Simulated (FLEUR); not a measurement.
## MnO$_{2}$: 7 runs along one coordinate

System: MnO$_{2}$ (3 atoms in the cell).
Method: Kohn-Sham DFT of a periodic cell, PBE, all-electron, spin-polarised (FLEUR MaX-R8.1 (later development tree)).

The 7 runs differ only in the geometry, by an even scaling of the cell at fixed fractional positions. The structure derives from a Materials Project entry.

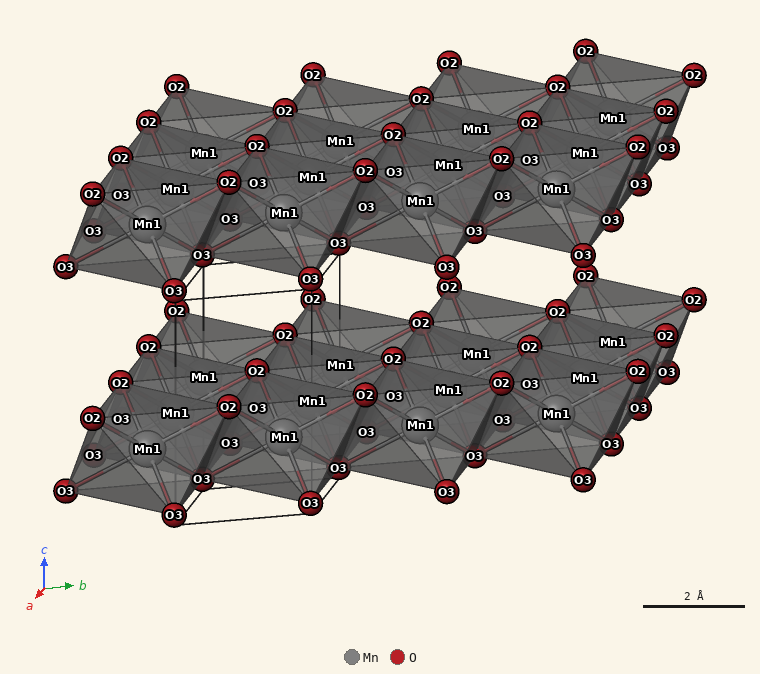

Figure 1. The structure of run 4 (polyhedral view of the cell of the calculation, repeated 2 × 3 × 2, seen slightly off an axis; polyhedra are completed across the faces of the cell; atoms are numbered from 1 in the order of the input).

### Input of run 4
```
<?xml version="1.0" encoding="UTF-8" standalone="no"?>
<fleurInput fleurInputVersion="0.39">
   <comment>
      MnO2                                                                                                
   </comment>
   <calculationSetup>
      <cutoffs Kmax="5.36" Gmax="16.6" GmaxXC="16.6" numbands="0"/>
      <scfLoop itmax="60" minDistance="0.00001" maxIterBroyd="15" imix="Anderson" alpha="0.05" precondParam="0.0" spinf="2.0" sdNocoIR="T"/>
      <coreElectrons ctail="T" frcor="F" kcrel="0" coretail_lmax="0"/>
      <xcFunctional name="pbe" relativisticCorrections="F"/>
      <magnetism jspins="2"/>
      <soc l_soc="F" theta="0.0" phi="0.0" spav="F"/>
      <expertModes spex="0" secvar="F"/>
      <geometryOptimization l_f="T" forcealpha="1.0" forcemix="BFGS" epsdisp="0.0005" epsforce="0.0002"/>
      <ldaU l_linMix="F" mixParam="0.05" spinf="1.0"/>
   </calculationSetup>
   <cell>
      <bzIntegration valenceElectrons="27.0" mode="hist" fermiSmearingEnergy="0.00183747">
         <kPointListSelection listName="default-1"/>
         <!-- k-points included here -->
         <xi:include xmlns:xi="http://www.w3.org/2001/XInclude" href="kpts.xml"> </xi:include>
      </bzIntegration>
      <!-- symmetry operations included here -->
      <xi:include xmlns:xi="http://www.w3.org/2001/XInclude" href="sym.xml"> </xi:include>
      <bulkLattice scale="1.0">
         <bravaisMatrix>
            <row-1>    5.3981504144642116     0.0000000000000000     0.0000000000000000</row-1>
            <row-2>   -2.6990752072321058     4.6749353925215278     0.0000000000000000</row-2>
            <row-3>    0.0000000000000000     0.0000000000000000     8.6953367681600700</row-3>
         </bravaisMatrix>
      </bulkLattice>
   </cell>
   <atomSpecies>
      <species name="Manganese 4.000" element="Mn" atomicNumber="25">
         <mtSphere radius="1.83" gridPoints="625" logIncrement="0.019"/>
         <atomicCutoffs lmax="8" lnonsphr="6"/>
         <electronConfig flipSpins="F">
            <coreConfig>(1s1/2) (2s1/2) (2p1/2) (2p3/2)</coreConfig>
            <valenceConfig>(3s1/2) (3p1/2) (3p3/2) (4s1/2) (3d3/2) (3d5/2)</valenceConfig>
            <stateOccupation state="(3d3/2)" spinUp="1.5" spinDown="0.5"/>
            <stateOccupation state="(3d5/2)" spinUp="3.0" spinDown="0.0"/>
         </electronConfig>
         <energyParameters s="4" p="4" d="3" f="4"/>
         <lo type="SCLO" l="0" n="3" eDeriv="0"/>
         <lo type="SCLO" l="1" n="3" eDeriv="0"/>
         <lo type="SCLO" l="1" n="3" eDeriv="1"/>
         <lo type="SCLO" l="2" n="3" eDeriv="2"/>
         <lo type="SCLO" l="3" n="4" eDeriv="2"/>
      </species>
      <species name="Oxygen (O)" element="O" atomicNumber="8">
         <mtSphere radius="1.4" gridPoints="477" logIncrement="0.022"/>
         <atomicCutoffs lmax="8" lnonsphr="6"/>
         <electronConfig flipSpins="F">
            <coreConfig>(1s1/2)</coreConfig>
            <valenceConfig>(2s1/2) (2p1/2) (2p3/2)</valenceConfig>
            <stateOccupation state="(2p1/2)" spinUp="0.666667" spinDown="0.666667"/>
            <stateOccupation state="(2p3/2)" spinUp="1.333333" spinDown="1.333333"/>
         </electronConfig>
         <energyParameters s="2" p="2" d="3" f="4"/>
         <lo type="SCLO" l="0" n="2" eDeriv="2"/>
         <lo type="SCLO" l="1" n="2" eDeriv="2"/>
         <lo type="SCLO" l="2" n="3" eDeriv="2"/>
      </species>
   </atomSpecies>
   <atomGroups>
      <atomGroup species="Manganese 4.000">
         <relPos label="                   1">.0000000000 .0000000000 1.000/2.000</relPos>
         <force calculate="T" relaxXYZ="TTT"/>
      </atomGroup>
      <atomGroup species="Oxygen (O)">
         <relPos label="                   2">1.000/3.000 -1.000/3.000 -.2937074300</relPos>
         <relPos label="                   3">-1.000/3.000 1.000/3.000 .2937074300</relPos>
         <force calculate="T" relaxXYZ="TTT"/>
      </atomGroup>
   </atomGroups>
   <output dos="F" band="F" slice="F">
      <checks vchk="F" cdinf="F"/>
      <bandDOS minEnergy="-.5*Htr" maxEnergy="0.5*Htr" sigma="0.015" storeEVData="T"/>
      <vacuumDOS vacdos="F" integ="F" star="F" nstars="0" locx1="0.0" locy1="0.0" locx2="0.0" locy2="0.0" nstm="0" tworkf="0.0"/>
      <unfoldingBand unfoldBand="F" supercellX="1" supercellY="1" supercellZ="1"/>
      <plotting iplot="0" polar="F">
         <plot TwoD="T" vec1="  1.0  0.0  0.0" vec2="  0.0  1.0  0.0" vec3="  0.0  0.0  1.0" zero="  0.0  0.0  0.0" file="plot"/>
      </plotting>
      <chargeDensitySlicing numkpt="0" minEigenval="0.0" maxEigenval="0.0" nnne="0" pallst="F"/>
      <specialOutput eonly="F"/>
      <moessbauerParams electricFieldGradient="T" isomerShift="T" coreHyperfine="T" valenceHyperfine="T"/>
      <magneticCircularDichroism mcd="F" energyLo="-10.0" energyUp="0.0"/>
   </output>
  <!-- We include the file relax.xml here to enable relaxations (see documentation) -->
  <xi:include xmlns:xi="http://www.w3.org/2001/XInclude" href="relax.xml"> <xi:fallback/> </xi:include>
</fleurInput>
```

Command:
```bash
inpgen -f crystal.txt -profile fastHighL; fleur_MPI
```

Run 6 has the same physical settings and fractional positions; its lattice vectors (Å) are:
```
   2.894169    0.000000    0.000000
  -1.447085    2.506424    0.000000
   0.000000    0.000000    4.661925
```

### Results, with one run withheld

| run | volume per atom (Å³) | free energy per atom, from the lowest run given (meV) | gap on the mesh (eV) |
| --- | --- | --- | --- |
| 1 | 10.189 | 51.93 | 0.62 |
| 2 | 10.405 | 29.11 | 0.70 |
| 3 | 10.622 | 13.37 | 0.78 |
| 4 | 10.839 | 3.83 | 0.85 |
| 5 | 11.056 | 0.00 | 0.92 |
| 6 | 11.273 | ? | ? |
| 7 | 11.489 | 6.99 | 1.05 |

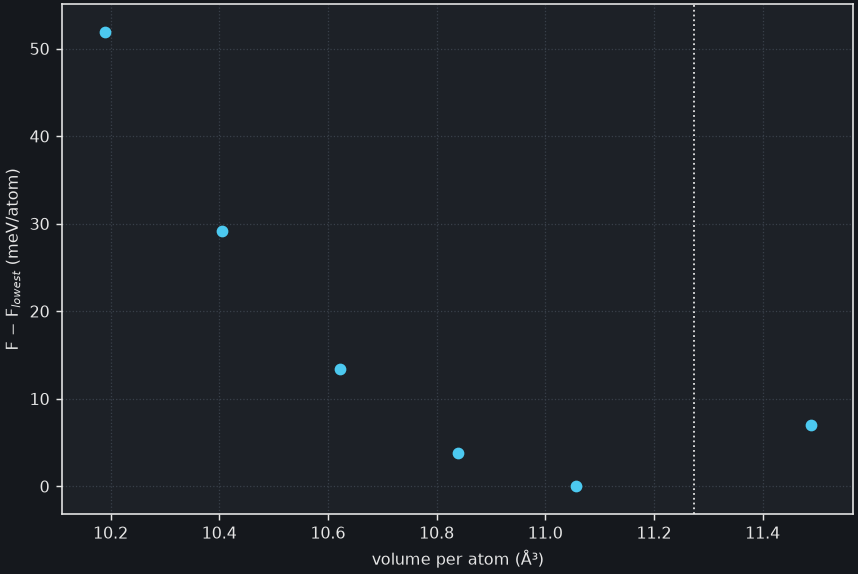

Figure 2. Free energy per atom of the runs given; the dotted line marks run 6.

Fit the runs given and predict run 6.

A cubic polynomial in V^(−2/3) (the Birch–Murnaghan form), fitted to the 6 runs given, misses them by at most 0.04 meV per atom. With x = V^(−2/3) − 0.20527 Å⁻², it reads F = 6.9048 + 3207.7 x + 3.6799e+05 x² + 5.9032e+05 x³ (meV per atom). At run 6 it gives 1.25 meV per atom, and the run itself gives 1.25. The fit has its minimum at 11.108 Å³ per atom, where V d²F/dV² gives 186 GPa. Cell shape and fractional positions are held, so this is the stiffness under even scaling; the relaxed bulk modulus wasn't computed and can be far lower in a crystal of layers, chains or molecules like this one. The gap on the mesh goes, without turning, from 0.62 eV in run 1 to 1.05 eV in run 7; run 6 has 0.99 eV. These are gaps of this functional on this mesh, which can miss the band edges; they aren't the measured gap.

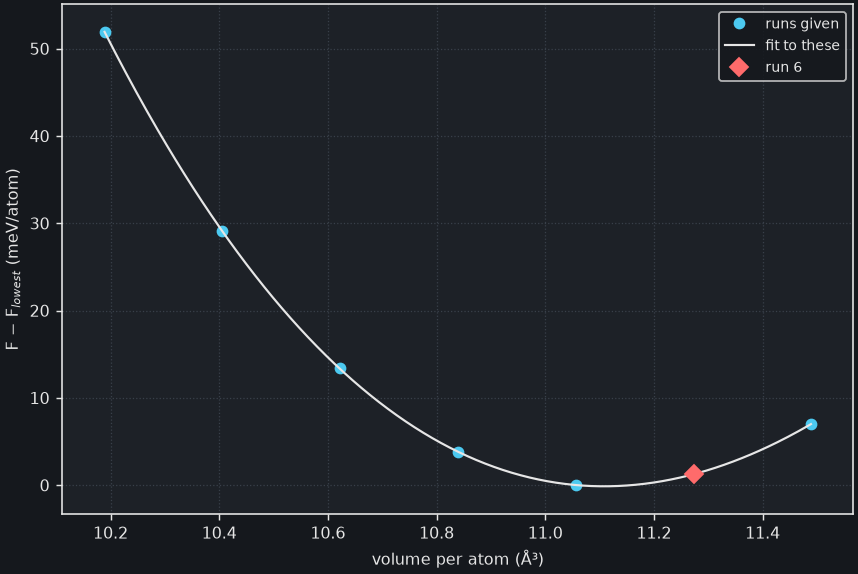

Figure 3. The fit and the withheld run.

### Output (run 6)
```
Welcome to FLEUR        (www.flapw.de)
      MaX-Release 8.1          (www.max-centre.eu)

 ========== k-point set info ==========
 Selected k-point list: default-1
 k-point list type: mesh
 11 x 11 x 6
 Number of k points: 84

 ------------Calculation Setup---------------------------
 Number of MPI-tasks      :            1
 Number of PE/node        :            1
 Number of OMP-threads    :            1
 Most efficient MPI parallelization for:
           1           2           3           4           6           7          12          14          21          28          42          84
 Additional eigenvalue parallelization possible
 Number of basis functions:          714
 Approximate size of matrices (H+S) per k-point:         0.008 GB
 --------------------------------------------------------

 Iteration:     1   Distance:      38.34157017 me/bohr^3

 Iteration:     2   Distance:      29.84614848 me/bohr^3

 Iteration:     3   Distance:      14.55830487 me/bohr^3

 Iteration:     4   Distance:      13.03096845 me/bohr^3

 Iteration:     5   Distance:       9.61630178 me/bohr^3

 Iteration:     6   Distance:       9.78953910 me/bohr^3

 Iteration:     7   Distance:       4.27789372 me/bohr^3

 Iteration:     8   Distance:       1.86864581 me/bohr^3

 Iteration:     9   Distance:       1.59323112 me/bohr^3

 Iteration:    10   Distance:       0.83270791 me/bohr^3

 Iteration:    11   Distance:       0.25405514 me/bohr^3

 Iteration:    12   Distance:       0.32380764 me/bohr^3

 Iteration:    13   Distance:       0.15047960 me/bohr^3

 Iteration:    14   Distance:       0.13257998 me/bohr^3

 Iteration:    15   Distance:       0.00452343 me/bohr^3

 Iteration:    16   Distance:       0.00428820 me/bohr^3

 Iteration:    17   Distance:       0.00091487 me/bohr^3

 Iteration:    18   Distance:       0.00072973 me/bohr^3

 Iteration:    19   Distance:       0.00024932 me/bohr^3

 Iteration:    20   Distance:       0.00010573 me/bohr^3

 Iteration:    21   Distance:       0.00008508 me/bohr^3

 Iteration:    22   Distance:       0.00003399 me/bohr^3

 Iteration:    23   Distance:       0.00000778 me/bohr^3

 ********************************************************************
 Run finished successfully
 Stop message:
   all done
 ********************************************************************
```

Notes: Semilocal DFT without U tends to delocalise the d electrons of such compounds and to underestimate the gap.

Wall-clock times with 3 atoms in the input: PBE equation of state (6 runs), 6.2 to 8.1 min each; PBE single point, 11 min. They ran on one thread of Arm Neoverse V1. The times give a sense of scale, and aren't a controlled comparison. The hosts were shared, so the times are rough.
